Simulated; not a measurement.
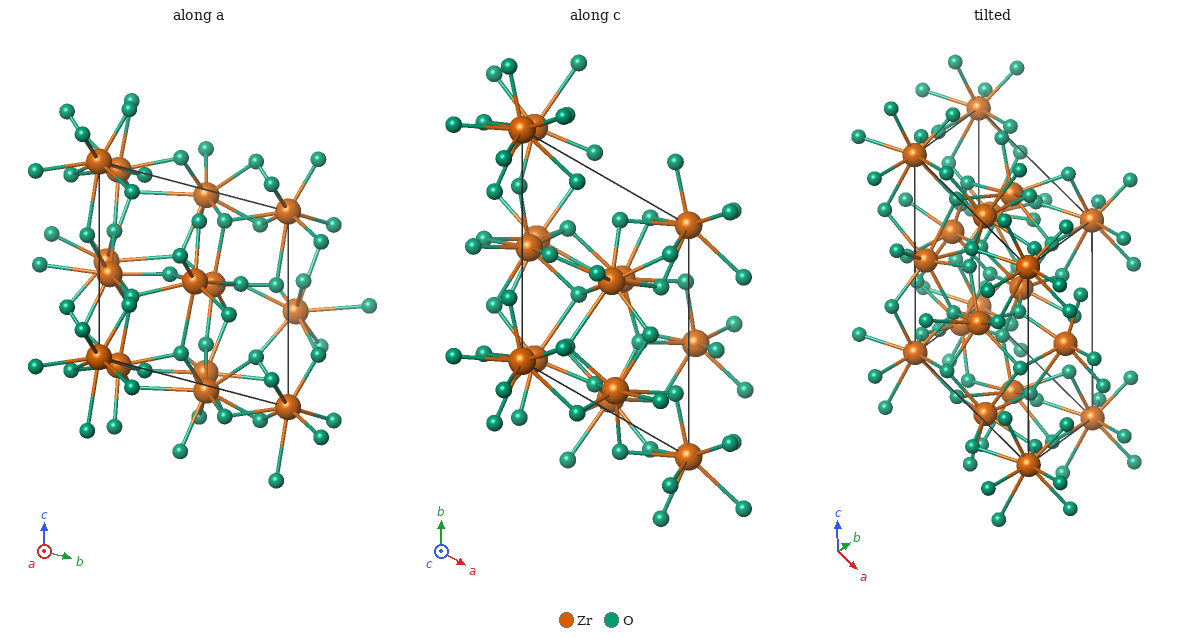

View along the a axis, along the c axis and slightly off an axis, drawn as a ball-and-stick model. The frame is the simulation cell; atoms at its boundary are shown with their periodic copies. Some atoms of the next cells are drawn as well. Cell: a = 6.817 Å, b = 7.376 Å, c = 7.376 Å, α = 90.58°, β = 116.25°, γ = 116.25°.

Characterise what is shown.

- Its composition is Zr8O17.
- There is no symmetry operation other than the lattice translations (P1).
- Counting shared atoms by their share gives 8 Zr, 17 O, or 25 atoms.

It goes back to a structure listed in the Materials Project, repeated into a supercell with a point defect put in. The atoms were relaxed in a fixed cell with DFT PBE, scalar-relativistic, plane waves, PAW.

Timing: a run of the PBE relaxation behind this (25 atoms in its input) took 66 s (wall time) on 8 threads of Arm Neoverse V2, with a peak memory of 1 GiB. The host was shared, and the program was a development build.
